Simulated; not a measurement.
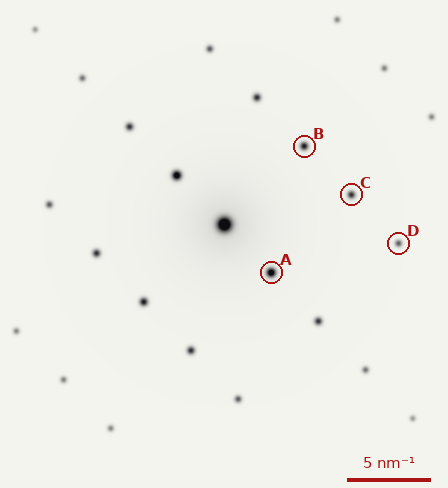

Kinematic zone-axis pattern, calculated for 200 keV electrons with B = 0.5 Å². The zone axis points towards the electron source and the pattern is seen from the source side.

Crystal: Ag, space group P6_3/mmc (No. 194), a = 2.969 Å, c = 9.795 Å (hexagonal axes). Structure: the end point of a relaxation with the program, DFT, RPBE, plane waves (420 eV) with PAW, scalar-relativistic.

Spot A is indexed 0 0 -4 and spot B -1 2 0.

**What are the indices of the remaining marked spots?**

C = A + B = -1 2 -4 (d = 1.269 Å). D = 2A + B = -1 2 -8 (d = 0.945 Å).

**Which zone axis is this?**

The cross product of A and B is parallel to [210]; every spot obeys hu + kv + lw = 0.

The RPBE relaxation behind this (4 atoms in its input) took 15 s of wall time on 2 threads of Arm Neoverse V2. The host was shared, so the time is rough. The program was a development build.
